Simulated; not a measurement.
**Ti: geometry relaxation (part 2 of 2)**

Ti (P6/mmm, 3 atoms in the cell); DFT, PBE, plane waves, PAW, spin-polarised; cutoff 420 eV, 12×12×14 k-mesh, Gaussian smearing of 0.1 eV, collinear spins. The structure derives from a Materials Project entry. Some settings of this run were made unusual or wrong on purpose.

Geometry of the input (Å; fractional positions):
```
4.5674  0.0000  0.0000
-2.2837  3.9555  0.0000
0.0000  0.0000  2.8262
Ti 0.0000  0.0000  0.0000
Ti 0.3333  0.6667  0.5000
Ti 0.6667  0.3333  0.5000
```

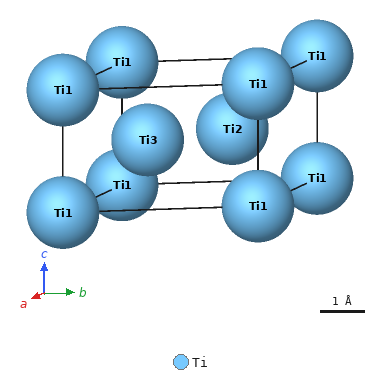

*The geometry at step 1 of the log (spheres-only view of the cell of the calculation, seen slightly off an axis; atoms are numbered from 1 in the order of the input).*

**Output, continued**
```
relax step   2: F+E_penalty+E_count = -7499.02287252 eV  Δ(F+E_penalty+E_count) = -1.850e-4 eV  max|allowed force component| = 3.331e-16 eV/Å  Δτ_max = 0.0000 Å  P = -0.688 GPa  Ω = 51.755 Å³  energy of the carried Pulay correction = -7.227e-5 eV  (11 SCF iters, dr2 threshold 3.00e-7 eV, accepted)
Crystal: 3 atoms, lattice volume = 51.439 Å³
iter 1 solved again at ethr=6.32e-7 eV; its pass at ethr=3.10e-3 eV (dr2=2.27e-4 eV) is discarded
SCF iter   1: F=—  HF=-7499.020083 eV  |F-HF|=—  |Δ(HF+E_count)|=         —  Δρ=2.79e-3 (↑2.79e-3 ↓2.43e-3)  dr2=2.51e-4  dr2_m=3.17e-3  M=0.070 μB ∫|m|=0.070 μB  β_m=0.65  ethr=6.32e-7  ⟨swp⟩=2.1  Hψ=59384  notcnv=0
preconditioner: auto → none  [metal: Δε(μ)=0.003 eV  Ē_g=12.404 eV  σ=0.100 eV  W_gap=0.02  n_scr=6 (ndim 8)  ℏωp=17.9 eV  f_vac=0.000  D(μ)=2.67/eV (n_scr^D=26)]
SCF iter   2: F=—  HF=-7499.022603 eV  |F-HF|=—  |Δ(HF+E_count)|=   2.52e-3  Δρ=1.54e-3 (↑1.37e-3 ↓1.54e-3)  dr2=6.33e-5  dr2_m=9.87e-4  M=0.032 μB ∫|m|=0.032 μB  β_m=0.65  ethr=6.32e-7  ⟨swp⟩=2.0  Hψ=19477  notcnv=0
SCF iter   3: F=—  HF=-7499.023609 eV  |F-HF|=—  |Δ(HF+E_count)|=         —  Δρ=5.00e-4 (↑5.00e-4 ↓3.91e-4)  dr2=1.76e-5  dr2_m=8.73e-5  M=0.007 μB ∫|m|=0.009 μB  β_m=0.65  ethr=1.76e-7  ⟨swp⟩=2.4  Hψ=19574  notcnv=0
Mixer restart at iter 3: flushing history
SCF iter   4: F=—  HF=-7499.023611 eV  |F-HF|=—  |Δ(HF+E_count)|=   1.85e-6  Δρ=2.45e-4 (↑1.56e-4 ↓2.45e-4)  dr2=9.57e-6  dr2_m=1.80e-5  M=0.004 μB ∫|m|=0.007 μB  β_m=0.78  ethr=4.88e-8  ⟨swp⟩=2.0  Hψ=19340  notcnv=0
SCF iter   5: F=—  HF=-7499.023629 eV  |F-HF|=—  |Δ(HF+E_count)|=   1.85e-5  Δρ=9.64e-5 (↑9.64e-5 ↓6.11e-5)  dr2=2.86e-6  dr2_m=2.24e-6  M=0.002 μB ∫|m|=0.005 μB  β_m=0.80  ethr=2.66e-8  ⟨swp⟩=2.0  Hψ=19192  notcnv=0
SCF iter   6: F=—  HF=-7499.023633 eV  |F-HF|=—  |Δ(HF+E_count)|=   3.26e-6  Δρ=3.99e-5 (↑1.41e-5 ↓3.99e-5)  dr2=9.29e-7  dr2_m=2.82e-7  M=0.001 μB ∫|m|=0.003 μB  β_m=0.76  ethr=7.94e-9  ⟨swp⟩=2.4  Hψ=19211  notcnv=0
SCF iter   7: F=—  HF=-7499.023633 eV  |F-HF|=—  |Δ(HF+E_count)|=   6.37e-7  Δρ=2.20e-5 (↑2.20e-5 ↓1.93e-5)  dr2=1.38e-7  dr2_m=1.73e-7  M=0.000 μB ∫|m|=0.003 μB  β_m=0.88  ethr=2.58e-9  ⟨swp⟩=2.4  Hψ=19508  notcnv=0
SCF iter   8: F=—  HF=-7499.023634 eV  |F-HF|=—  |Δ(HF+E_count)|=   4.69e-7  Δρ=7.19e-6 (↑6.27e-6 ↓7.19e-6)  dr2=3.24e-8  dr2_m=1.49e-8  M=-0.000 μB ∫|m|=0.001 μB  β_m=0.94  ethr=3.84e-10  ⟨swp⟩=2.0  Hψ=19608  notcnv=0
iter 9 did not close the SCF: its close was put off for a magnetic moment that had not settled (scf_convergence_deferred on its scf_iter line)
SCF iter   9: F=-7499.023634 eV  HF=-7499.023634 eV  |F-HF|=4.66e-8  |Δ(HF+E_count)|=   1.27e-7  Δρ=5.22e-6 (↑5.22e-6 ↓3.98e-6)  dr2=5.72e-8  dr2_m=1.30e-9  M=0.000 μB ∫|m|=0.000 μB  β_m=0.88  ethr=8.99e-11  ⟨swp⟩=1.8  Hψ=33792  notcnv=0
iter 10 did not close the SCF: its close was put off for a magnetic moment that had not settled (scf_convergence_deferred on its scf_iter line)
SCF iter  10: F=-7499.023634 eV  HF=-7499.023634 eV  |F-HF|=1.68e-8  |Δ(HF+E_count)|=   5.49e-9  Δρ=2.80e-6 (↑2.80e-6 ↓1.96e-6)  dr2=1.88e-8  dr2_m=2.07e-10  M=0.000 μB ∫|m|=0.000 μB  β_m=0.94  ethr=8.99e-11  ⟨swp⟩=1.3  Hψ=30524  notcnv=0
SCF iter  11: F=-7499.023634 eV  HF=-7499.023634 eV  |F-HF|=4.94e-9  |Δ(HF+E_count)|=   1.05e-9  Δρ=1.29e-6 (↑1.06e-6 ↓1.29e-6)  dr2=5.48e-9  dr2_m=1.77e-11  M=0.000 μB ∫|m|=0.000 μB  ethr=5.24e-11  ⟨swp⟩=1.0  Hψ=29185  notcnv=0
the starting moments were not kept: the SCF closed with an absolute magnetisation of 3.8e-5 μB, where they sum to 40 μB in size (3 sites). That is at most 0.1 of that sum. Measured as dr2_m measures the in/out step, that magnetisation stands 2.1e-10 eV from none, at or under the dr2_threshold of 3.0e-7 eV: it is no larger than a step whose dr2_m would equal this threshold.
SCF 3 converged in 11 iterations: F = -7499.023634 eV  dr2 = 5.48e-9
relax step   3: F+E_penalty+E_count = -7499.02363391 eV  Δ(F+E_penalty+E_count) = -7.614e-4 eV  max|allowed force component| = 3.207e-16 eV/Å  Δτ_max = 0.0000 Å  P = -0.005 GPa  Ω = 51.439 Å³  energy of the carried Pulay correction = -3.987e-5 eV  (11 SCF iters, dr2 threshold 3.00e-7 eV, accepted)
Initial wavefunctions: pseudopotential atomic-orbital guess (no wavefunctions were taken with the density)
iter 1 solved again at ethr=9.63e-9 eV; its pass at ethr=3.10e-3 eV (dr2=3.47e-6 eV) is discarded
SCF iter   1: F=—  HF=-7499.023655 eV  |F-HF|=—  |Δ(HF+E_count)|=         —  Δρ=5.78e-5 (↑5.78e-5 ↓5.78e-5)  dr2=1.45e-7  dr2_m=4.07e-11  M=0.000 μB ∫|m|=0.000 μB  β_m=0.65  ethr=9.63e-9  ⟨swp⟩=3.0  Hψ=98890  notcnv=0
preconditioner: auto → none  [metal: Δε(μ)=0.009 eV  Ē_g=12.404 eV  σ=0.100 eV  W_gap=0.05  n_scr=6 (ndim 8)  ℏωp=17.9 eV  f_vac=0.000  D(μ)=2.68/eV (n_scr^D=26)]
SCF iter   2: F=—  HF=-7499.023669 eV  |F-HF|=—  |Δ(HF+E_count)|=   1.42e-5  Δρ=2.02e-5 (↑2.02e-5 ↓2.02e-5)  dr2=1.79e-8  dr2_m=2.12e-11  M=0.000 μB ∫|m|=0.000 μB  β_m=0.64  ethr=4.01e-10  ⟨swp⟩=1.0  Hψ=13984  notcnv=0
SCF iter   3: F=—  HF=-7499.023671 eV  |F-HF|=—  |Δ(HF+E_count)|=   1.98e-6  Δρ=5.31e-7 (↑4.77e-7 ↓5.31e-7)  dr2=3.30e-10  dr2_m=8.95e-12  M=-0.000 μB ∫|m|=0.000 μB  β_m=0.56  ethr=4.96e-11  ⟨swp⟩=1.0  Hψ=13984  notcnv=0
SCF iter   4: F=—  HF=-7499.023671 eV  |F-HF|=—  |Δ(HF+E_count)|=   6.04e-8  Δρ=1.71e-7 (↑1.65e-7 ↓1.71e-7)  dr2=3.41e-11  dr2_m=4.98e-12  M=-0.000 μB ∫|m|=0.000 μB  β_m=0.78  ethr=1.00e-12  ⟨swp⟩=2.8  Hψ=19072  notcnv=0
SCF iter   5: F=—  HF=-7499.023671 eV  |F-HF|=—  |Δ(HF+E_count)|=  2.54e-10  Δρ=1.67e-7 (↑5.75e-8 ↓1.67e-7)  dr2=1.88e-11  dr2_m=4.62e-12  M=-0.000 μB ∫|m|=0.000 μB  β_m=0.69  ethr=1.00e-12  ⟨swp⟩=1.0  Hψ=13984  notcnv=0
SCF iter   6: F=-7499.023671 eV  HF=-7499.023671 eV  |F-HF|=3.64e-12  |Δ(HF+E_count)|=  3.55e-11  Δρ=6.78e-8 (↑3.42e-8 ↓6.78e-8)  dr2=5.07e-12  dr2_m=5.79e-13  M=-0.000 μB ∫|m|=0.000 μB  ethr=1.00e-12  ⟨swp⟩=3.2  Hψ=40550  notcnv=0
the starting moments were not kept: the SCF closed with an absolute magnetisation of 9.5e-6 μB, where they sum to 40 μB in size (3 sites). That is at most 0.1 of that sum. Measured as dr2_m measures the in/out step, that magnetisation stands 1.3e-11 eV from none, at or under the dr2_threshold of 3.0e-11 eV: it is no larger than a step whose dr2_m would equal this threshold.
SCF 4 converged in 6 iterations: F = -7499.023671 eV  dr2 = 5.07e-12
relax step   4: F+E_penalty+E_count = -7499.02367078 eV  Δ(F+E_penalty+E_count) = -3.687e-5 eV  max|allowed force component| = 1.480e-16 eV/Å  Δτ_max = 0.0000 Å  P = -0.007 GPa  Ω = 51.439 Å³  stress off target by 3.80e-2 GPa  SCF on the basis re-selected at this cell (its energy is not comparable with the rows above)  (6 SCF iters)
basis re-selected at this cell: Δ(F+E_penalty+E_count) = -3.687e-5 eV, ΔP = -0.001 GPa vs the last step (what re-selecting the basis moved, of the pressure what is left beyond the Pulay correction that the steps carried, after the strain that the cell walked since its last selection, with what the two solves' SCF thresholds leave and, on support functions, any second-order correction that the steps lacked; it is no measure of the basis error at this ecutwfc). This SCF's stress stands 3.80e-2 GPa from its target on what of the cell is left free (relax.cell.stress_tol is 5.00e-2 GPa) and its largest allowed force component is 1.48e-16 eV/Å (relax.f_tol is 5.00e-3 eV/Å): within both
SCF converged after 6 iterations
Magnetization: -0.0000 μB (18.0000 up, 18.0000 down)
Absolute magnetization: 0.0000 μB (∫|ρ↑−ρ↓|, with the PAW one-centre terms)
Spin contamination: 0.0000 ħ² per cell (⟨S²⟩ above its minimum at these occupations)
Per-site moments (μB) at R_I (Å): [(3.398109243597082e-6, 1.1682711020675693), (-2.06046610624984e-6, 1.0906483619973357), (-2.0604661063373818e-6, 1.0906483619973357)]
Free energy (F): -7499.023671 eV
Harris-Foulkes:  -7499.023671 eV  (|F-HF|=3.64e-12)
Internal energy: -7499.010259 eV  (E = F + TS)
E sigma→0 (E₀):  -7499.016965 eV
Entropy (-TS):   -0.013412 eV (-4.471 meV/atom)
Fermi energy:    13.464184 eV
--- Per-component energies (eV) ---
  E_band       = -466.328778
  E_kinetic    = 817.946614
  E_local      = -2426.921697  (includes V_loc(G=0)·N_el)
  E_nonlocal   = 24.467115
  E_hartree    = 998.724014
  E_xc         = -292.673190
  E_vxc        = -366.186804  (∫ρ·V_xc dr)
  E_paw        = -3143.018850  (= ΣΔE_a)
  E_vpaw       = -513.082489  (= ΣTr[D̂ρ^β])
  E_aug_tail   = 0.000368  (compensation charges beyond the density's cutoff)
  E_ewald      = -3477.534632
  E_smearing   = -0.013412  (= −TS)
  E_closure    = 0.000000  (closes the sum)
  Σ components = -7499.023671   (vs F -7499.023671, Δ=0.00e0)
--- Forces (eV/Å), atoms counted from 1 ---
  atom   1  Ti    -0.00000000     0.00000000     0.00000000
  atom   2  Ti     0.00000000    -0.00000000     0.00000000
  atom   3  Ti     0.00000000     0.00000000     0.00000000
  max |Σ_I F_I| component: 5.55e-17 eV/Å
--- Stress (GPa, compression-positive) ---
        0.009175       0.000000       0.000000
        0.000000       0.009175       0.000000
        0.000000       0.000000      -0.038019
  P = ⅓ Tr σ = -0.0066 GPa (-0.066 kbar)
--- Band table (eV; the first three rows and the last of 304) ---
  k-point 0 ↑: bands = ["-43.3855", "-43.1208", "-42.9567", "-19.7125", "-19.7125", "-19.6017", "-19.6017", "-19.3276", "-19.1265", "-19.0442", "-19.0115", "-19.0115", "7.3868", "11.5280", "12.7562", "12.7562", "12.8485", "12.8485", "13.4442", "14.1466", "14.7577", "14.7577", "15.2787", "15.2787", "15.3815", "15.3815", "17.2039", "17.2039", "21.1995", "21.1995", "21.3804", "21.3804", "22.6088", "22.8673", "26.0847", "30.9079", "31.6171", "31.6171", "32.7603", "32.8830", "32.8830", "36.9026", "36.9026", "36.9751", "36.9751", "39.0034"]
  k-point 1 ↑: bands = ["-43.3822", "-43.1186", "-42.9541", "-19.7078", "-19.7078", "-19.5987", "-19.5987", "-19.3484", "-19.1518", "-19.0653", "-19.0118", "-19.0118", "7.5027", "11.6184", "12.6804", "12.6804", "12.7930", "12.7930", "13.5961", "14.2446", "14.7167", "14.7167", "15.2610", "15.2610", "15.4669", "15.4669", "17.1523", "17.1523", "21.2825", "21.2825", "21.4858", "21.4858", "22.6184", "22.8640", "25.4552", "31.0006", "31.4894", "31.4894", "32.3031", "32.3031", "33.5399", "36.7595", "36.7595", "37.6884", "37.6884", "38.5494"]
  k-point 2 ↑: bands = ["-43.3729", "-43.1126", "-42.9468", "-19.6943", "-19.6943", "-19.5902", "-19.5902", "-19.4065", "-19.2224", "-19.1242", "-19.0128", "-19.0128", "7.8411", "11.8617", "12.4718", "12.4718", "12.6417", "12.6417", "14.0396", "14.5359", "14.6574", "14.6574", "15.1966", "15.1966", "15.6549", "15.6549", "17.0377", "17.0377", "21.5119", "21.5119", "21.7763", "21.7763", "22.6511", "22.8465", "24.1057", "31.0267", "31.0267", "31.1535", "31.1535", "31.2782", "35.2606", "36.4669", "36.8468", "36.8468", "37.5375", "38.9364"]
  k-point 151 ↓: bands = ["-43.3176", "-42.9914", "-42.9914", "-19.8577", "-19.7118", "-19.7118", "-19.4781", "-19.4477", "-19.4477", "-19.2834", "-19.2834", "-18.9479", "10.8420", "12.0437", "12.0437", "12.3585", "12.3585", "12.5157", "14.1245", "14.1245", "14.2496", "14.2496", "15.5909", "16.2306", "16.7403", "17.3299", "17.4452", "17.4452", "18.9535", "18.9535", "21.4801", "21.4801", "21.9000", "26.9236", "27.3850", "27.3850", "27.4588", "28.4609", "28.4609", "33.4396", "33.4396", "34.8357", "35.4113", "35.4113", "36.4117", "37.2540"]
--- Relaxed structure (3 steps of the walk, 3 accepted, 1 SCFs on fresh bases) ---
  F+E_penalty+E_count = -7499.02367078 eV   max|allowed force component| = 1.480e-16 eV/Å   (the final SCF, on the basis selected at the relaxed cell)
  cell:  # Å, volume = 51.4391 Å³
    - [4.579535457384626, 0.0, 0.0]
    - [-2.289767728692313, 3.965994043626675, 0.0]
    - [0.0, 0.0, 2.832172368648653]
  atoms:
    - { symbol: Ti, position: [-3.1337500351200005e-36, -7.438808666424656e-36, 0.0] }
    - { symbol: Ti, position: [0.3333333333333333, 0.6666666666666666, 0.5] }
    - { symbol: Ti, position: [0.6666666666666666, 0.3333333333333333, 0.5] }
```

**Trajectory as extended XYZ (Å, eV, eV/Å), 4 frames, from step=1 to step=4**
```
3
Lattice="4.5674 0.0000 0.0000 -2.2837 3.9555 0.0000 0.0000 0.0000 2.8262" Properties=species:S:1:pos:R:3:forces:R:3 step=1 energy=-7499.02269 pressure_GPa=0.83
Ti    0.0000    0.0000    0.0000    0.0000   0.0000   0.0000
Ti    0.0000    2.6370    1.4131    0.0000   0.0000   0.0000
Ti    2.2837    1.3185    1.4131    0.0000   0.0000   0.0000
3
Lattice="4.5871 0.0000 0.0000 -2.2936 3.9726 0.0000 0.0000 0.0000 2.8401" Properties=species:S:1:pos:R:3:forces:R:3 step=2 energy=-7499.02287 pressure_GPa=-0.69
Ti    0.0000    0.0000    0.0000    0.0000   0.0000   0.0000
Ti    0.0000    2.6484    1.4201    0.0000   0.0000   0.0000
Ti    2.2936    1.3242    1.4201    0.0000   0.0000   0.0000
3
Lattice="4.5795 0.0000 0.0000 -2.2898 3.9660 0.0000 0.0000 0.0000 2.8322" Properties=species:S:1:pos:R:3:forces:R:3 step=3 energy=-7499.02363 pressure_GPa=-0.01
Ti    0.0000    0.0000    0.0000    0.0000   0.0000   0.0000
Ti    0.0000    2.6440    1.4161    0.0000   0.0000   0.0000
Ti    2.2898    1.3220    1.4161    0.0000   0.0000   0.0000
3
Lattice="4.5795 0.0000 0.0000 -2.2898 3.9660 0.0000 0.0000 0.0000 2.8322" Properties=species:S:1:pos:R:3:forces:R:3 step=4 energy=-7499.02367 pressure_GPa=-0.01
Ti    0.0000    0.0000    0.0000    0.0000   0.0000   0.0000
Ti    0.0000    2.6440    1.4161    0.0000   0.0000   0.0000
Ti    2.2898    1.3220    1.4161    0.0000   0.0000   0.0000
```

**Outcome**

- outcome: converged
- space group (tolerance 0.01 Å): P6/mmm (191)
- electrons treated: 36
- free energy: −7499.0237 eV
- Fermi energy: 13.464 eV
- gap on the k-point mesh: none (metallic)
- net moment of the cell: 0.00 μB
- integrated absolute moment: 0.00 μB
- pressure: −0.01 GPa
- final volume: 51.44 Å³
- largest force (length of the vector) at the end: under 0.001 eV/Å
- final cell: a = 4.580 Å, b = 4.580 Å, c = 2.832 Å, α = 90.00°, β = 90.00°, γ = 120.00°
- hardware: 4 threads of AMD EPYC (Zen 3), 32 GiB of memory available, shared host
- wall time: 37 s (CPU time 2.4 min)
- peak memory: 0.8 GiB

A setting was made wrong on purpose: a spin that needn't suit the system (`magnetization`). It hardly changed the energy here: the run converged to that of the sound run within 1 meV per atom. The program warns: starting moments were lost or changed.
